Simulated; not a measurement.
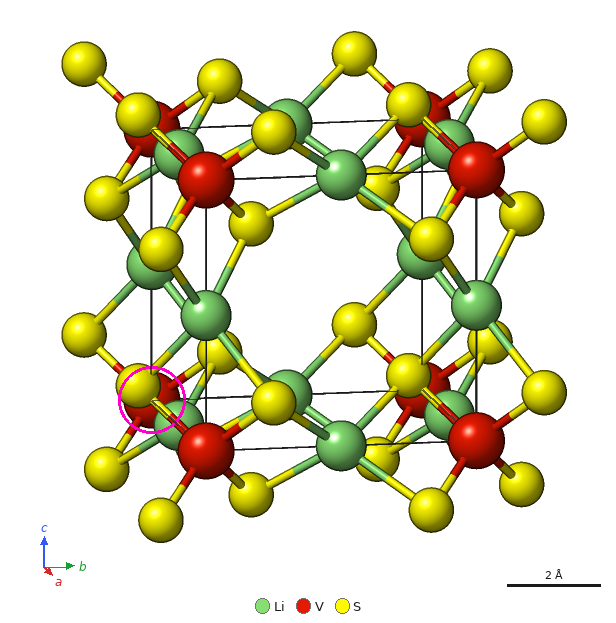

A ball-and-stick rendering, viewed slightly off an axis. The box is the conventional unit cell; atoms on or close to its faces, edges and corners are drawn wherever they repeat. Every bond is drawn to its end, so some atoms lie outside the box.

The box has a = 5.967 Å, b = 5.967 Å, c = 5.967 Å, α = 90.00°, β = 90.00°, γ = 90.00°.

The composition is Li₃VS₄.

What is the Hermann-Mauguin symbol of the space group?

P-43m (No. 215), with Li on 3d, V on 1a and S on 4e.

How many neighbours does S have, and of what kind?

Three Li and one V (about 2.5 Å to Li, 2.2 Å to V).

How do the bonded atoms link up through the crystal?

With all bonds counted the structure is a three-dimensional framework. Leaving out the bonds to Li, what remains is separate VS4 groups.

The initial geometry was a structure listed in the Materials Project. Atoms and cell were optimised with the program, DFT PBE, scalar-relativistic, plane waves, PAW.

Time and hardware: the PBE cell relaxation behind this (8 atoms in its input) needed 27 s on one thread of Intel Xeon 6975P-C (Granite Rapids). The host was shared, so the time is rough. The program was a development build.
